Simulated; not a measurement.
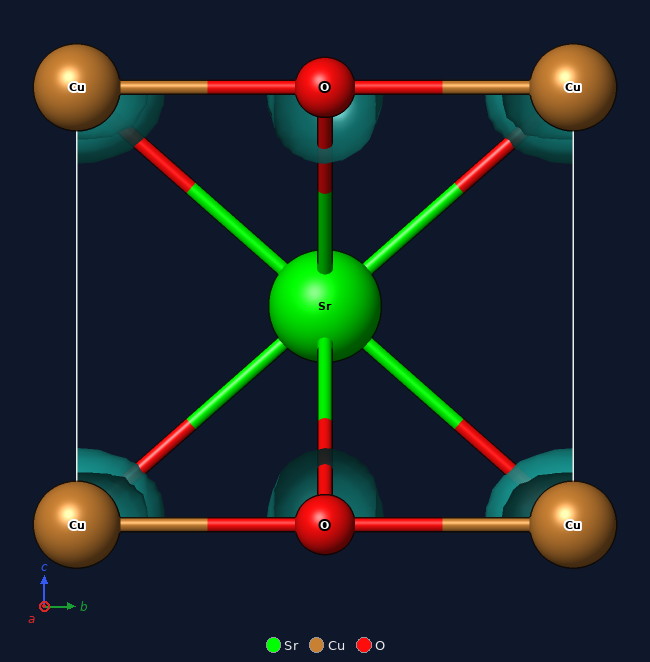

Figure. SrCuO₂. Density of the Kohn–Sham states from −1.2 to 0.0 eV about the Fermi level (the filled states just under the Fermi level), scaled to one electron a cell: teal surface at 0.1 1/Å³, in the conventional cell seen along the a axis.

Space group P4/mmm; the calculation finds a residual pressure of about 5 GPa at this fixed cell. It comes out metallic: the primitive cell's electron count is odd and spin wasn't tried, so the real compound may order its spins or charges. Effective Hubbard U: 4.0 eV on Cu d. The cell comes from a database of computed structures, not from a measurement.

These are results of DFT PBE+U, scalar-relativistic, plane waves, PAW, not measurements.

In a PAW calculation such maps are meaningful between the atoms, not at the nuclei.

```
CELL_PARAMETERS angstrom
3.91170 0.00000 0.00000
0.00000 3.91170 0.00000
0.00000 0.00000 3.44583
ATOMIC_POSITIONS crystal
Sr 0.50000 0.50000 0.50000
Cu 0.00000 0.00000 0.00000
O 0.50000 0.00000 0.00000
O 0.00000 0.50000 0.00000
```

> What is the character of these states?

Löwdin projections on the PAW files' atomic orbitals give O 2p (75 %) and Cu 3d (20 %).
- In space (atomic cells sized by Bader volumes) the density divides as O about 70 %, Cu about 25 % and Sr little.
- Little of the density lies between the atoms' surroundings.

Timing: of two timed runs behind this (inputs of 4 atoms), the shorter needed 7.1 s of wall time and the longer 28 s, on one thread of Arm Neoverse V2. Launch command: `dft run input.yaml --threads 1 --pin off --max-ram 2560MiB --backend cpu --events-out ev --progress --plain --runs-dir out`. The hosts were shared, and the program was a development build.
